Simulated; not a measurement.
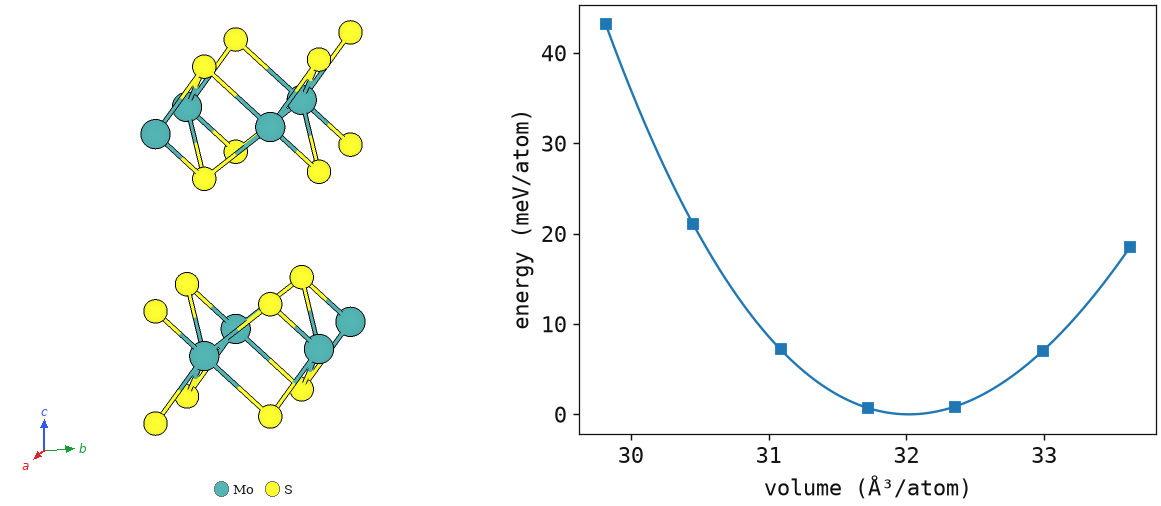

The plot gives the computed energy against volume for MoS₂, space group P-3m1 (No. 164). The slab (repeated in the plane, vacuum cut away) is drawn beside the plot.

Structure:
```
CELL_PARAMETERS angstrom
3.18454 0.00000 0.00000
-1.59227 2.75789 0.00000
0.00000 0.00000 21.67053
ATOMIC_POSITIONS crystal
Mo 0.33333 0.66667 0.85116
Mo 0.66667 0.33333 0.14884
S 0.66667 0.33333 0.77963
S 0.33333 0.66667 0.07725
S 0.66667 0.33333 0.92275
S 0.33333 0.66667 0.22037
```

Calculation: plane-wave DFT, no spin polarisation; energies at scaled volumes of the given cell, shape and fractions fixed, counted from the fit's minimum, third-order Birch-Murnaghan fit. Level: PBE.

- k mesh: 10×10×2
- occupations: Fermi–Dirac
- smearing width: 0.05 eV
- potentials: built-in PAW
- wave cutoff: 420 eV
- density cutoff: 1680 eV

This calculation gives: equilibrium volume 32.02 Å³/atom and bulk modulus 80.5 GPa.

Now the level changes from PBE to RPBE. What happens?

The equilibrium volume rises from 32.02 to 32.58 Å³/atom (+1.7 %) and the bulk modulus falls from 80.5 to 76.2 GPa (−5.3 %).

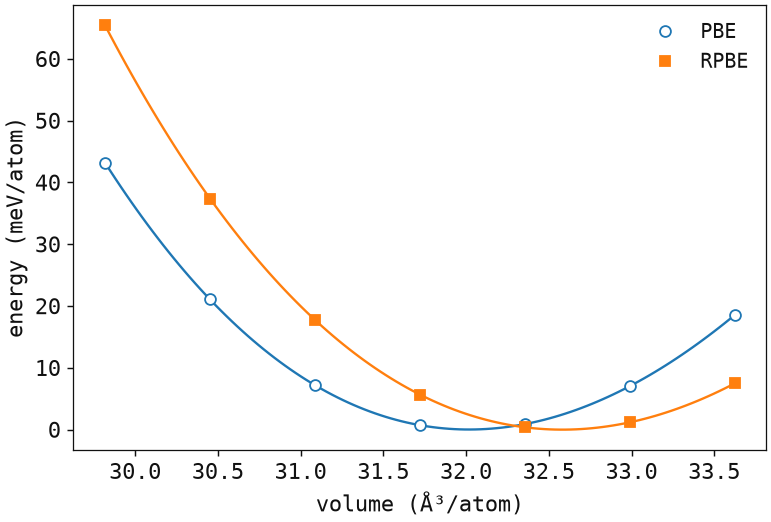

The two results together.

For PBE, limits of the calculation: the atomic fractions, and in a volume scan the shape, are frozen while scaling, which makes layered, chain and framework solids too stiff.

For RPBE, limits of the calculation: the functional was run on potentials made for another functional; the atomic fractions, and in a volume scan the shape, are frozen while scaling, which makes layered, chain and framework solids too stiff.

V0 and the bulk modulus come from third-order Birch–Murnaghan fits.

Wall time of the runs with 6 atoms in the input: PBE single point (7 runs), 3.5 to 4.7 s each; RPBE single point (7 runs), 3.7 to 4.8 s each; PBE equation of state, 28 s; RPBE equation of state, 30 s. They ran on 2 threads of AMD EPYC 7B13 (Zen 3). This isn't a like-for-like benchmark. The hosts were shared, and the program was a development build.
